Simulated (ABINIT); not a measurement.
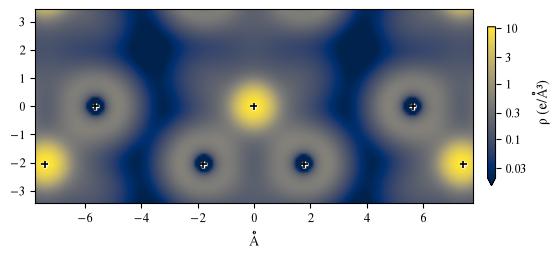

The valence pseudo-density on a plane through atoms (crosses mark nuclei in the plane).

Computed with ABINIT 10.8.3, Kohn-Sham DFT of a periodic cell, PBEsol, JTH PAW PBE v2.0.

Candidates:
A. Te$_{2}$W, a = 3.56 Å, b = 3.56 Å, c = 14.85 Å, α = 90.00°, β = 90.00°, γ = 120.00°. Space group P6₃/mmc; a structure from a database of computed crystals, not necessarily the ambient phase.
B. In$_{2}$Se$_{3}$, a = 6.88 Å, b = 3.98 Å, c = 9.86 Å, α = 90.09°, β = 90.17°, γ = 90.00°. Space group P-1; a structure from a database of computed crystals, not necessarily the ambient phase.

Which system is this?

Candidate A: Te$_{2}$W on the (110) plane of the conventional cell, which holds W and Te. Te–W (2.73 Å): the density is about 0.46 e/Å³ at the midpoint.

Time and hardware: of two timed runs behind this (PBEsol band structure), the shorter took 4.9 min of wall time and the longer 6.9 min, on one thread of Intel Xeon 6975P-C (Granite Rapids) or Intel Xeon Platinum 8488C (Sapphire Rapids). Shared hosts.
